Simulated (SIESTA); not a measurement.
# Energy of SiO2 along an even scaling of the cell

System: SiO2 (P4₁2₁2, 12 atoms in the cell).
Method: Kohn-Sham DFT of a periodic cell, PBE, PseudoDojo 0.4 standard, converted to PSML, no spin polarisation (SIESTA 5.4.2).

The 7 runs differ only in the geometry, by an even scaling of the cell at fixed fractional positions. The structure derives from an entry of the Crystallography Open Database.

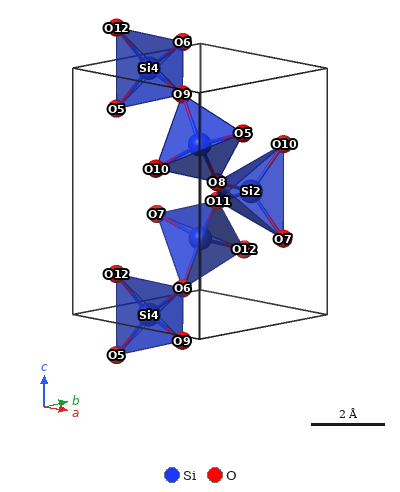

Figure 1. The structure of run 4 (polyhedral view of the cell of the calculation, seen at an oblique angle; polyhedra are completed across the faces of the cell; atoms are numbered from 1 in the order of the input). An atom can appear more than once, as a periodic image.

**Input of run 4**
```
SystemName                      Cristobalite
SystemLabel                     SiO2
NumberOfSpecies                 2
NumberOfAtoms                   12
%block ChemicalSpeciesLabel
  1  14 Si
  2   8 O
%endblock ChemicalSpeciesLabel

LatticeConstant                 1.0 Ang
%block LatticeVectors
     4.9820000000     0.0000000000     0.0000000000
     0.0000000000     4.9820000000     0.0000000000
     0.0000000000     0.0000000000     6.9630000000
%endblock LatticeVectors
AtomicCoordinatesFormat         Fractional
%block AtomicCoordinatesAndAtomicSpecies
     0.7989700000     0.2010300000     0.7500000000  1  Si
     0.7010300000     0.7010300000     0.5000000000  1  Si
     0.2010300000     0.7989700000     0.2500000000  1  Si
     0.2989700000     0.2989700000     0.0000000000  1  Si
     0.1034700000     0.2398900000     0.8218700000  2  O
     0.2601100000     0.6034700000     0.0718700000  2  O
     0.8965300000     0.7601100000     0.3218700000  2  O
     0.7398900000     0.3965300000     0.5718700000  2  O
     0.6034700000     0.2601100000     0.9281300000  2  O
     0.7601100000     0.8965300000     0.6781300000  2  O
     0.3965300000     0.7398900000     0.4281300000  2  O
     0.2398900000     0.1034700000     0.1781300000  2  O
%endblock AtomicCoordinatesAndAtomicSpecies

%block kgrid.MonkhorstPack
    6   0   0  0.0
    0   6   0  0.0
    0   0   4  0.0
%endblock kgrid.MonkhorstPack
XC.Functional                   GGA
XC.Authors                      PBE
PAO.BasisSize                   DZP
PAO.EnergyShift                 0.003 Ry
Mesh.Cutoff                     800 Ry
OccupationFunction              FD
ElectronicTemperature           0.05 eV
MaxSCFIterations                120
SCF.MustConverge                false
SCF.Mixer.Method                Pulay
SCF.Mixer.Weight                0.25
SCF.Mixer.History               8
SCF.DM.Tolerance                5.0e-05
SCF.H.Tolerance                 1.0e-03 eV
WriteForces                     true
Charge.Mulliken                 end
Charge.Hirshfeld                end
Charge.Voronoi                  end
SaveRho                         true
SaveElectrostaticPotential      true
```

Command:
```bash
siesta < SiO2.fdf > SiO2.out 2>&1
```

Run 2 has the same physical settings and fractional positions; its lattice vectors (Å) are:
```
   4.914667    0.000000    0.000000
   0.000000    4.914667    0.000000
   0.000000    0.000000    6.868894
```

**Results, with one run withheld**

| run | volume per atom (Å³) | free energy per atom, from the lowest run given (meV) | pressure (GPa) | gap on the mesh (eV) |
| --- | --- | --- | --- | --- |
| 1 | 13.538 | 98.07 | 21.23 | 6.44 |
| 2 | 13.826 | ? | ? | ? |
| 3 | 14.114 | 38.33 | 12.33 | 6.22 |
| 4 | 14.402 | 19.65 | 8.54 | 6.09 |
| 5 | 14.690 | 7.41 | 5.14 | 5.95 |
| 6 | 14.978 | 1.02 | 2.02 | 5.81 |
| 7 | 15.266 | 0.00 | −0.84 | 5.65 |

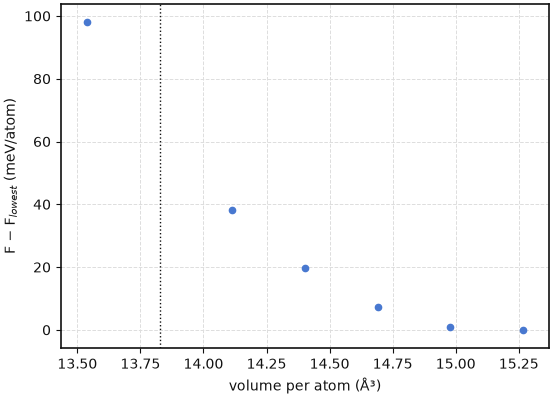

Figure 2. Free energy per atom of the runs given; the dotted line marks run 2.

Estimate the energy of run 2 from the others.

A cubic polynomial in V^(−2/3) (the Birch–Murnaghan form), fitted to the 6 runs given, misses them by at most 0.02 meV per atom. With x = V^(−2/3) − 0.16833 Å⁻², it reads F = 15.723 + 6110.8 x + 5.8763e+05 x² + 3.9815e+05 x³ (meV per atom). At run 2 it gives 64.24 meV per atom, and the run itself gives 64.19. The slope of the fit gives a pressure −dF/dV of 16.54 GPa there, and the run prints 16.54 GPa. The fit has its minimum at 15.181 Å³ per atom, where V d²F/dV² gives 145 GPa. Cell shape and fractional positions are held, so this is the stiffness under even scaling; the relaxed bulk modulus wasn't computed. The gap on the mesh goes, without turning, from 6.44 eV in run 1 to 5.65 eV in run 7; run 2 has 6.33 eV. These are gaps of this functional on this mesh, which can miss the band edges; they aren't the measured gap.

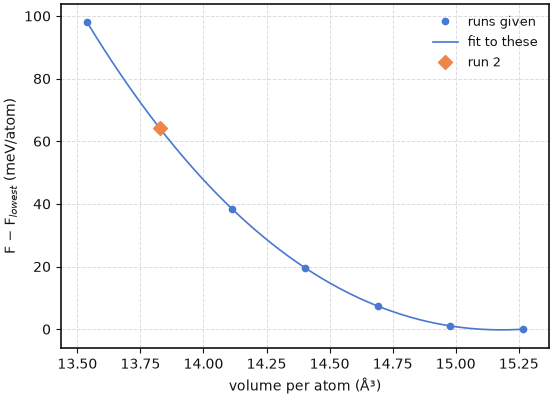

Figure 3. The fit and the withheld run.

**Some lines of the output (run 2)**
```
[...]
outcell: Cell volume (Ang**3)        :    165.9110
stepf: Fermi-Dirac step function
siesta: Etot    =     -4056.911016
siesta: FreeEng =     -4056.911016
        iscf     Eharris(eV)        E_KS(eV)     FreeEng(eV)     dDmax    Ef(eV) dHmax(eV)
siesta: E_KS(eV) =            -4070.7036
siesta: E_KS - E_eggbox =     -4070.7036
siesta: Etot    =     -4070.703609
siesta: FreeEng =     -4070.703609
siesta:         Fermi =      -5.417664
siesta: Cell volume =        165.910959 Ang**3
    Orbital volume contribution        =           6.828113 eV
```

Notes: Points of doubt noted for this run: mulliken charges of long orbitals. With a small basis of atomic orbitals these values can differ much from converged plane-wave results.

Run times: 7 timed runs behind this (PBE single point; inputs of 12 atoms) took 2.5 to 2.8 min of wall time each (median 2.6 min), on one thread of Arm Neoverse V1. Launch command of the longest: `siesta SiO2.fdf > SiO2.out 2>&1`. The hosts were shared with other jobs.
